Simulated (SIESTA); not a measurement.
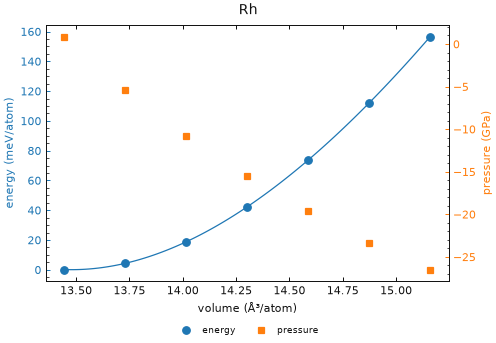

The plot gives the computed energy and pressure against volume for Rh, space group P6_3/mmc (No. 194).

Starting cell:
```
CELL_PARAMETERS angstrom
2.73098 0.00000 0.00000
-1.36549 2.36510 0.00000
0.00000 0.00000 4.42849
ATOMIC_POSITIONS crystal
Rh 0.33333 0.66667 0.25000
Rh 0.66667 0.33333 0.75000
```

How it was computed, with SIESTA 5.4.2: DFT in numerical atomic orbitals with pseudopotentials, no spin polarisation; energies at scaled volumes of the given cell, shape and fractions fixed, counted from the fit's minimum, third-order Birch-Murnaghan fit. Level: LDA.

- k mesh: 11×11×6
- occupations: Fermi–Dirac
- smearing width: 0.05 eV
- potentials: PseudoDojo 0.4 standard, converted to PSML, two zetas on semicore shells
- program settings: basis DZP, mesh cutoff 800 Ry

> What equilibrium volume and bulk modulus follow from the curve?

A third-order Birch–Murnaghan fit gives V0 = 13.48 Å³/atom, B0 = 304 GPa and B′ = 5.1.

> How does the pressure vary with volume?

It falls from 0.88 GPa at volume 13.44 Å³/atom to −26.51 GPa at 15.16 Å³/atom, and changes sign near 13.48 Å³/atom.

Note: the fit and the printed pressures may not fully agree, or the minimum may lie near the end of the range; mulliken charges mean little with such far-reaching orbitals; the atomic fractions, and in a volume scan the shape, are frozen while scaling, which makes layered, chain and framework solids too stiff.

A run of the LDA equation of state behind this (2 atoms in its input) needed 4.3 min of wall time on one thread of AMD EPYC 9R45 (Zen 5). The host was shared, so the time is rough.
